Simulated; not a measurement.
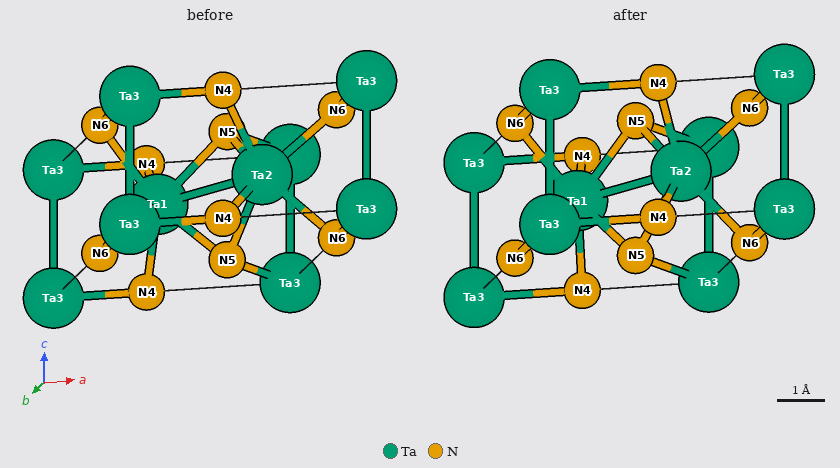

Left: a crystal of TaN (set up in P-62m) in its unrelaxed database cell. Right: the same structure after one change, at the same scale. The picture is a ball-and-stick view of the cell of the calculation, seen from a free direction.

The calculation used DFT PBEsol, scalar-relativistic, plane waves, PAW. Set-up: plane-wave cutoff 420 eV; k-point mesh 9 × 9 × 12; occupations gaussian; smearing width 0.1 eV; no spin polarisation.

### What distinguishes the right structure from the left one?

The cell is strained by +5.1 % along c and −0.9 % across it (volume +3.3 %) and the N atoms are displaced by 0.35 Å relative to the cell: N4 0.35 Å along +a. No relaxation follows.

### How do the computed properties respond?

Energy change: +376 meV per atom. The pressure goes from −3.8 to −15.1 GPa. The principal stresses (compression positive) are −31.3 GPa along c and −7.0 GPa across it. The largest forces, 2.3 eV/Å, act on N4, N5 and N6; on N4 it points along −a. The forces point straight back along the displacements (cosine −1.00). Both are metals. Some distances before and after: N–Ta 2.041 → 2.374 Å, Ta–Ta 2.911 → 3.060 Å, Ta–Ta 3.000 → 2.974 Å, N–Ta 2.163 → 2.143 Å. The space group stays P-62m (No. 189).

Two timed runs behind this (PBEsol single point; inputs of 6 atoms) needed 19 s of wall time each, on one thread (processor not recorded). The program was a development build.
